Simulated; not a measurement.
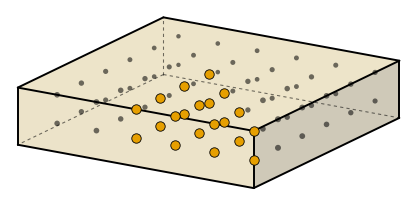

The Γ-centred 6×6×2 k-point mesh of a calculation on ZrF4 (DFT LDA, scalar-relativistic, plane waves, PAW), folded into the first Brillouin zone of the 5-atom cell that was run; each point of the zone's surface is drawn once. One point of each star is marked in colour. Space group P4/mmm.

```
Zr F
1.0
     4.23102    0.00000    0.00000
     0.00000    4.23102    0.00000
     0.00000    0.00000   19.58560
Zr F
1 4
Direct
  0.00000 0.00000 0.50000
  0.00000 0.00000 0.59934
  0.50000 0.00000 0.50000
  0.00000 0.50000 0.50000
  0.00000 0.00000 0.40066
```

> To how many irreducible points do the crystal's point group and time reversal reduce the mesh (magnetic order left aside)?

20 of 72.

> List one member of each star with its weight, in the reciprocal vectors of this cell.

```
 k₁   k₂   k₃  weight
  0    0    0       1
  0    0  1/2       1
1/6    0    0       4
1/6    0  1/2       4
1/6  1/6    0       4
1/6  1/6  1/2       4
1/3    0    0       4
1/3    0  1/2       4
1/3  1/6    0       8
1/3  1/6  1/2       8
1/3  1/3    0       4
1/3  1/3  1/2       4
1/2    0    0       2
1/2    0  1/2       2
1/2  1/6    0       4
1/2  1/6  1/2       4
1/2  1/3    0       4
1/2  1/3  1/2       4
1/2  1/2    0       1
1/2  1/2  1/2       1
```

> How fine is the mesh?

Spacing |bᵢ|/nᵢ = 0.248, 0.248, 0.160 1/Å (2π included).

Run time: the LDA single point behind this (5 atoms in its input) took 9.6 s on one thread (processor not recorded). Launch command: `dft run input.yaml --threads 1 --pin off --max-ram 1228MiB --backend cpu --events-out ev --progress --plain --runs-dir out`. The program was a development build.
